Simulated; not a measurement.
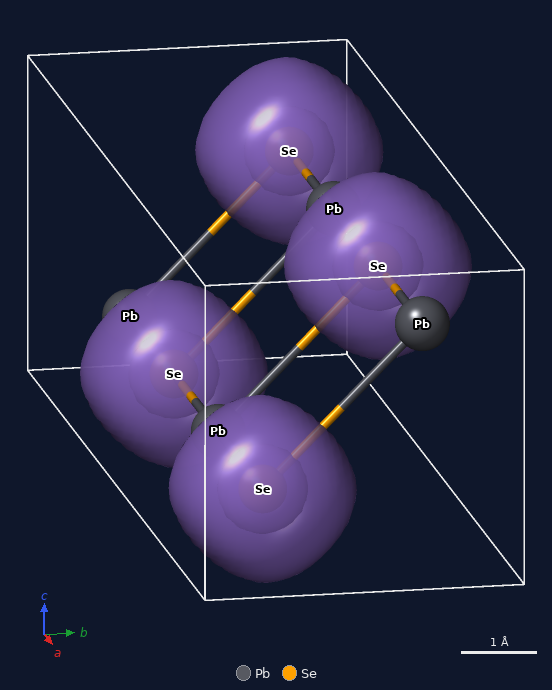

PbSe. Isosurface of the ELF at 0.7 (purple), seen slightly off an axis. Only the valence region is drawn (cores and ρ < 0.01 e/Å³ removed). Sticks mark near contacts.

Space group Fm-3m; a cell that goes back to a database of computed crystals (as listed there, or changed since), not necessarily the ambient phase.

Level of theory: DFT PBE, scalar-relativistic, plane waves, PAW.

In a PAW calculation such maps are meaningful between the atoms, not at the nuclei.

The calculation's input:

```
crystal:
  lattice:
    - [12.4695805019, 0.0, 0.0]
    - [0.0, 4.3907204938, 0.0]
    - [0.0, 0.0, 4.3920941058]
  atoms:
    - { symbol: Pb, position: [0.8750325508, 0.75, 0.7493923945] }
    - { symbol: Pb, position: [0.3750325508, 0.75, 0.7506076055] }
    - { symbol: Pb, position: [0.1249674492, 0.25, 0.2506076055] }
    - { symbol: Pb, position: [0.6249674492, 0.25, 0.2493923945] }
    - { symbol: Se, position: [0.6250004372, 0.75, 0.7496416908] }
    - { symbol: Se, position: [0.1250004372, 0.75, 0.7503583092] }
    - { symbol: Se, position: [0.3749995628, 0.25, 0.2503583092] }
    - { symbol: Se, position: [0.8749995628, 0.25, 0.2496416908] }
basis:
  ecutwfc: 420
kpoints:
  mp_grid: { grid: [4, 8, 8] }
hamiltonian:
  xc: pbe
scf:
  occupations: { method: gaussian, width: 0.02 }
output:
  forces: true
  stress: true
  eigenvalues: true
  write_density: true
  write_potential: true
  elf: true
  volumetric_format: npy
relax:
  adjacent_minimum: "off"
  f_tol: 0.005
  max_steps: 80
  cell: { stress_tol: 0.05 }
```

Launched as:

```sh
dft run input.yaml --threads 4 --pin off --max-ram 9216MiB --backend cpu --events-out ev --progress --plain --runs-dir out
```

The fields are those of the relaxed geometry.

Q: What do the ELF domains correspond to?

A: At this value the surface marks out four regions wrapped around Se (the valence shell of each), counted in one cell of 8 atoms. Any copies at cell faces, edges or corners count once. Profiles from the grid: Pb–Se (3.11 Å): the ELF is about 0.30 at the midpoint.

The PBE cell relaxation behind this (8 atoms in its input) took 44 s (wall time) on 4 threads of AMD EPYC 7R43 (Zen 3), with a peak memory of 1.4 GiB. The host was shared, so the time is rough. The program was a development build.
